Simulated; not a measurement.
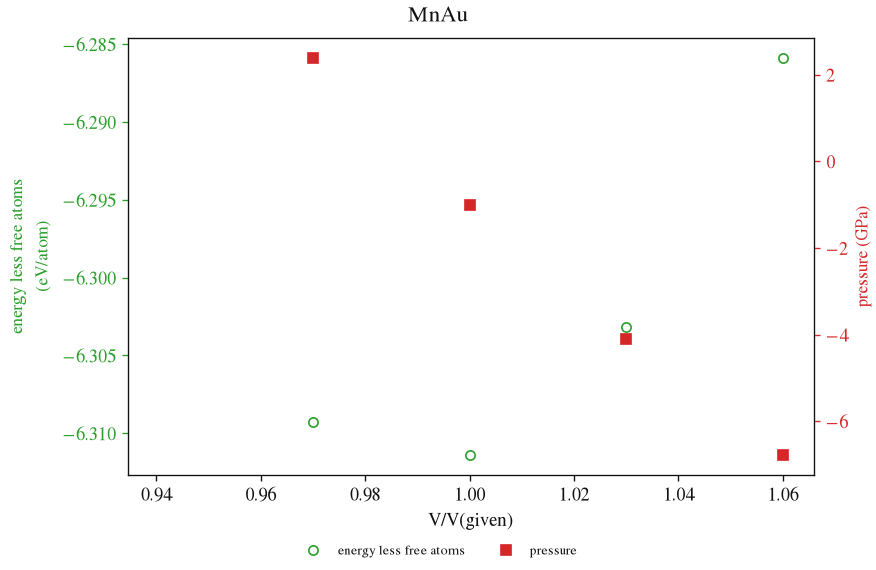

The plot gives the computed energy less free atoms and pressure against V/V(given) for MnAu, space group P4/mmm (No. 123).

Cell as given: a = 3.189 Å, b = 3.189 Å, c = 3.310 Å, α = 90.00°, β = 90.00°, γ = 90.00°; 2 atoms.

Calculation: periodic Kohn-Sham DFT of a crystal at fixed atoms, scaled to the stated factor times the given cell; pressure positive in compression, energy less spherical unpolarised free atoms. Level: PBE, collinear spin, no spin-orbit coupling. The state reached is ferromagnetic.

```
           setting              value
            method  all-electron LAPW
        relativity             scalar
            k mesh           10×10×10
       occupations        Fermi–Dirac
    smearing width            0.03 eV
basis error target    0.25 (meV/atom)
           nucleus           Gaussian
```

V(given) is 16.83 Å³/atom.

The point at V/V(given) 0.941 is left out of the plot. What does the calculation give there?

```
V/V(given)  energy less free atoms (eV/atom)  pressure (GPa)
     0.941                           -6.2962             6.2
```

Note: no spin-orbit coupling on heavy atoms; the atomic fractions, and in a volume scan the shape, are frozen while scaling, which makes layered, chain and framework solids too stiff.

Time and hardware: 5 timed runs behind this (inputs of 2 atoms) took 1.7 to 2.2 min of wall time each (median 1.8 min), on one thread of Arm Neoverse V2. Launch command: `dft run input.yaml --threads 1 --pin off --max-ram 3072MiB --backend cpu --events-out ev --progress --plain --runs-dir out`. The hosts were shared, so the times are rough. The program was a development build.
